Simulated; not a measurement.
System: O on a slab of content PtSe₂.

Structure:
```xyz
6
Lattice="3.7717 0.0000 0.0000 -1.8859 3.2664 0.0000 0.0000 0.0000 24.3826" Properties=species:S:1:pos:R:3 pbc="T T T"
Se    1.8858    1.0888    8.5000
Pt    0.0000    0.0000    9.7803
Se    0.0000    2.1776   11.0607
Se    1.8858    1.0888   13.3963
Pt    0.0000    0.0000   14.6664
Se    0.0000    2.1776   15.9657
```

How it was computed, with an electronic-structure code: adsorption at several starting sites on a slab cut from the named crystal, one adsorbate a surface cell, the lower planes held, the adsorption energy counts from the clean slab and the free, spin-polarised adsorbate, negative where bound, plane waves with PAW datasets, Γ-centred k mesh. Level: PBE with D3(BJ), no spin polarisation.

crystal formula PtSe2; crystal space group number 164; Miller index h 0; Miller index k 0; Miller index l 1; top plane Se; bottom plane Se; planes 6; surface cell (1, 1); slab thickness as cut 7.38 Å; vacuum 17 Å; surface area 12.32 Å²; wave cutoff 420 eV; k mesh 9×9×1; occupations Gaussian; smearing width 0.1 eV; boundary dipole corrected; adsorbate O.

Sites are named by a rule of distances and placed in fractions of the cell vectors a and b; the slab's top layers relax too; key: 1 = top site at (0.33, 0.67); 2 = hollow site at (0.67, 0.33).

What does the calculation give for the adsorption energy of each starting site?

Among these starts the lowest is no. 1, at −3.181 eV; no. 2 is 1.642 eV higher.

```json
{"starting site": "no. 1", "adsorption energy (eV)": "-3.181", "height over highest slab atom (Å)": "1.64", "dipole change (e Å)": "-0.195"}
{"starting site": "no. 2", "adsorption energy (eV)": "-1.539", "height over highest slab atom (Å)": "0.61", "dipole change (e Å)": "-0.102"}
```

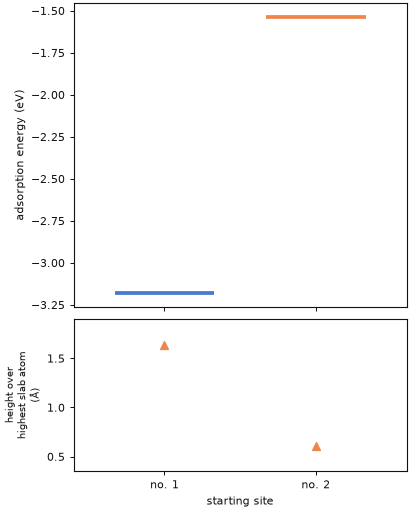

Keep in mind: a crossing between the sampled k points may be missed; odd k mesh can miss points on the zone edge; xc potential rough in thin density.

Timing: 3 timed runs behind this (PBE+D3(BJ) relaxation; inputs of 6 to 7 atoms) took 62 s to 3.2 min of wall time each, on 2 threads of Arm Neoverse V1 or Intel Xeon Platinum 8488C (Sapphire Rapids). Launch command: `dft run input.yaml --threads 2 --pin off --max-ram 5120MiB --backend cpu --events-out ev --progress --plain --runs-dir out`. The hosts were shared, and the program was a development build.
